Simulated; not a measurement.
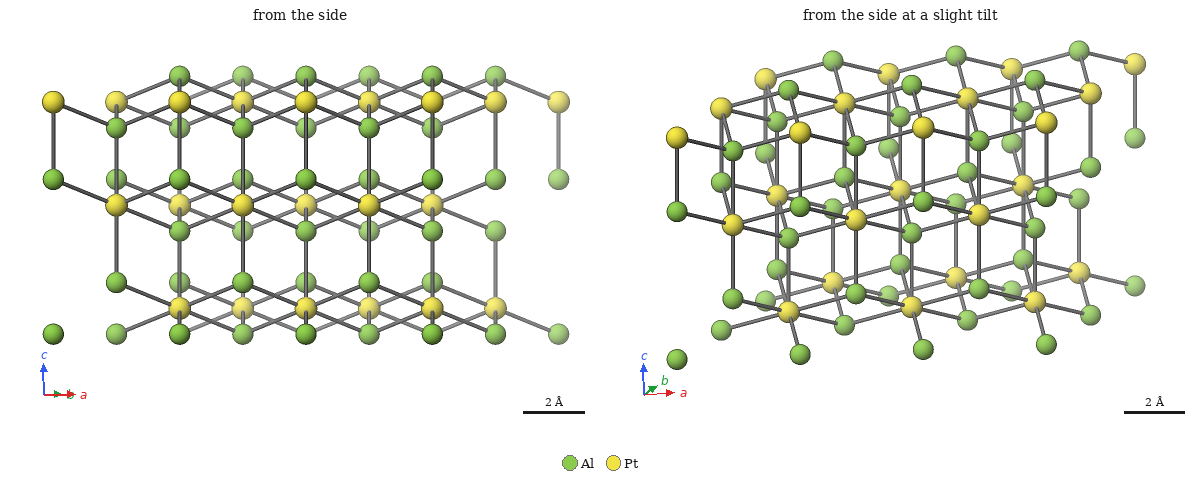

A ball-and-stick picture of a periodic slab, seen from the side and from the side at a slight tilt. The surface normal points up in side views; the vacuum is left out. 3×2 cells are drawn in the plane, with atoms at the edges repeated.

The cell holds 6 Al, 3 Pt.

> What do the upper and lower surfaces expose?

The top face ends in Al, the bottom face in Al. The two faces are alike.

> How far does the slab extend along the normal?

About 9 Å from the lowest to the highest atom.

> What layers make up the slab, from top to bottom?

Nine planes: Al / Pt / Al / Al / Pt / Al / Al / Pt / Al.

The structure comes from a structure as deposited in the Crystallography Open Database. The crystal was then opened or pressed together across a cut. The program was used for an electronic-structure calculation on it.

At this level of theory the run's own cell isn't at rest (forces up to 0.7 eV/Å), so its distances can differ from those at equilibrium, the more so the softer the solid.

Cost: the PBE single point behind this (9 atoms in its input) took 28 s (wall time) on 2 threads of Arm Neoverse V1, with a peak memory of 0.89 GiB. The command was `dft run input.yaml --threads 2 --pin off --max-ram 5120MiB --backend cpu --events-out ev --progress --plain --runs-dir out`. The host was shared, and the program was a development build.
